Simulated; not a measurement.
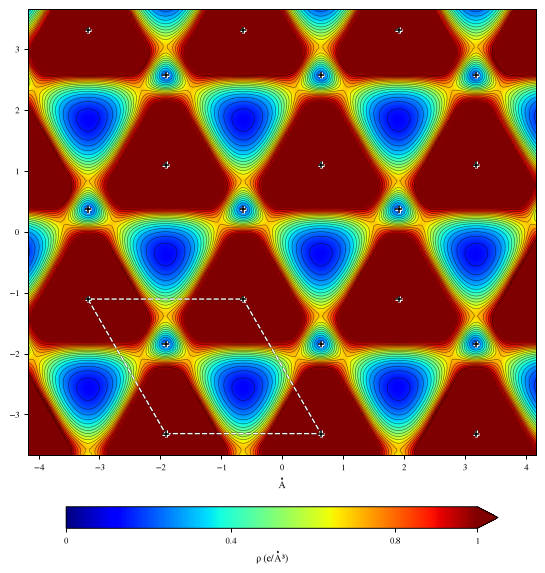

The valence pseudo-density on a plane through atoms (crosses mark nuclei in the plane).

Computed with Kohn-Sham DFT of a periodic cell, PBE0, built-in PAW.

Candidates:
A. BN, a = 2.55 Å, b = 2.55 Å, c = 10.32 Å, α = 90.00°, β = 90.00°, γ = 120.00°. Space group R3m; a structure from a database of computed crystals, not necessarily the ambient phase; computed pressure about −14 GPa in this cell.
B. AlP, a = 5.34 Å, b = 5.34 Å, c = 5.34 Å, α = 90.00°, β = 90.00°, γ = 90.00°. Space group F-43m; computed pressure about 8 GPa in this cell.
C. CaSe, a = 5.83 Å, b = 5.83 Å, c = 5.83 Å, α = 90.00°, β = 90.00°, γ = 90.00°. Space group Fm-3m; computed pressure about 3 GPa in this cell.

Which candidate gave the map?

Candidate A: BN on the (001) plane of the conventional cell, which holds N and B. B–N (1.47 Å): ρ is about 1.7 e/Å³ halfway.

Time and hardware: 3 timed runs behind this (PBE0 single point; inputs of 2 atoms) took 8.9 to 20 s of wall time each, on one NVIDIA H100 GPU, with 2 threads of AMD EPYC 7R13 (Zen 3). The hosts were shared, so the times are rough. The program was a development build.
